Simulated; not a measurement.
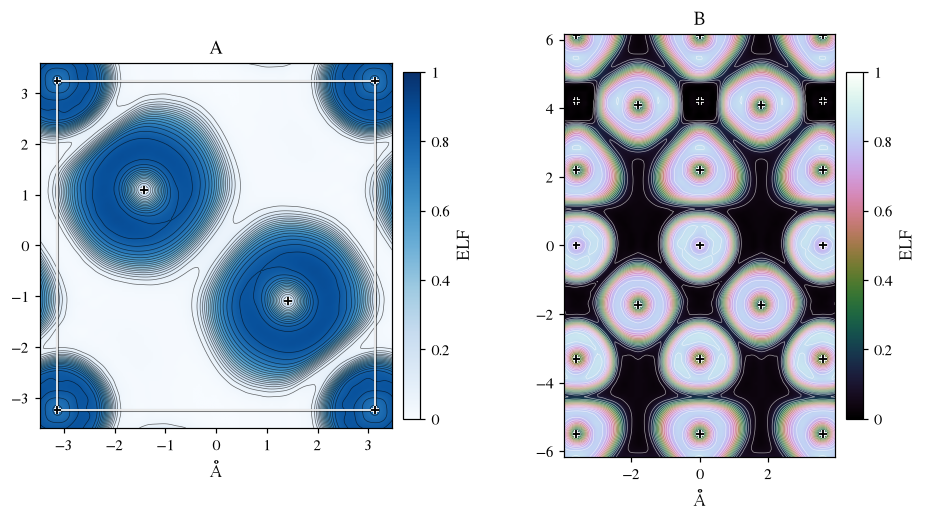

The electron localisation function of 2 systems, each on a plane through atoms (crosses mark nuclei in the plane).

Computed with DFT, LDA, plane waves, PAW.

System 1: CaCl$_{2}$, the (001) plane of the conventional cell. Space group Pnnm; a cell that goes back to a database of computed crystals (as listed there, or changed since), not necessarily the ambient phase; started from the database structure prototype, which need not be the ambient phase; computed pressure about −3 GPa in this cell.

```
CELL_PARAMETERS angstrom
6.24594 0.00000 0.00000
0.00000 6.49161 0.00000
0.00000 0.00000 4.15509
ATOMIC_POSITIONS crystal
Ca 0.50000 0.50000 0.50000
Ca 0.00000 0.00000 0.00000
Cl 0.77287 0.16821 0.50000
Cl 0.22713 0.83179 0.50000
Cl 0.72713 0.66821 0.00000
Cl 0.27287 0.33179 0.00000
```

System 2: CaYAlO$_{4}$, the (100) plane of the conventional cell. Space group I4mm; a cell that goes back to a database of computed crystals (as listed there, or changed since), not necessarily the ambient phase; started from the database structure prototype, which need not be the ambient phase.

```yaml
crystal:
  lattice:
    - [3.59443, 0.00000, 0.00000]
    - [0.00000, 3.59443, 0.00000]
    - [0.00000, 0.00000, 11.62972]
  atoms:
    - { symbol: Ca, position: [0.50000, 0.50000, 0.14342] }
    - { symbol: Ca, position: [0.00000, 0.00000, 0.64342] }
    - { symbol: Y, position: [0.00000, 0.00000, 0.35882] }
    - { symbol: Y, position: [0.50000, 0.50000, 0.85882] }
    - { symbol: Al, position: [0.00000, 0.00000, 0.00574] }
    - { symbol: Al, position: [0.50000, 0.50000, 0.50574] }
    - { symbol: O, position: [0.50000, 0.50000, 0.33224] }
    - { symbol: O, position: [0.00000, 0.00000, 0.83224] }
    - { symbol: O, position: [0.00000, 0.00000, 0.17041] }
    - { symbol: O, position: [0.50000, 0.50000, 0.67041] }
    - { symbol: O, position: [0.00000, 0.50000, 0.49469] }
    - { symbol: O, position: [0.50000, 0.00000, 0.99469] }
    - { symbol: O, position: [0.50000, 0.00000, 0.49469] }
    - { symbol: O, position: [0.00000, 0.50000, 0.99469] }
```

**Which map belongs to which system?**

Panel A is system 1, CaCl$_{2}$: the plane holds Ca and Cl. Ca–Cl (2.75 Å): the ELF peaks at about 0.90 in the valence shell of Cl, 0.8 Å from its nucleus, and is about 0.20 at the midpoint; a closed-shell, largely ionic contact. Panel B is system 2, CaYAlO$_{4}$: the plane holds Ca, Y, Al and O. Al–O (1.80 Å): the ELF peaks at about 0.85 in the valence shell of O, 0.6 Å from its nucleus, and is about 0.80 at the midpoint.

Wall-clock times: LDA single point (6 atoms), 4.7 s; LDA relaxation (7 atoms), 55 s. They ran on 2 threads of AMD EPYC 7R13 (Zen 3). Launch command of the longer: `dft run input.yaml --threads 2 --pin off --max-ram 29491MiB --backend cpu --events-out ev --progress --plain --runs-dir out`. Each time covers all that its run computed. The hosts were shared, and the program was a development build.
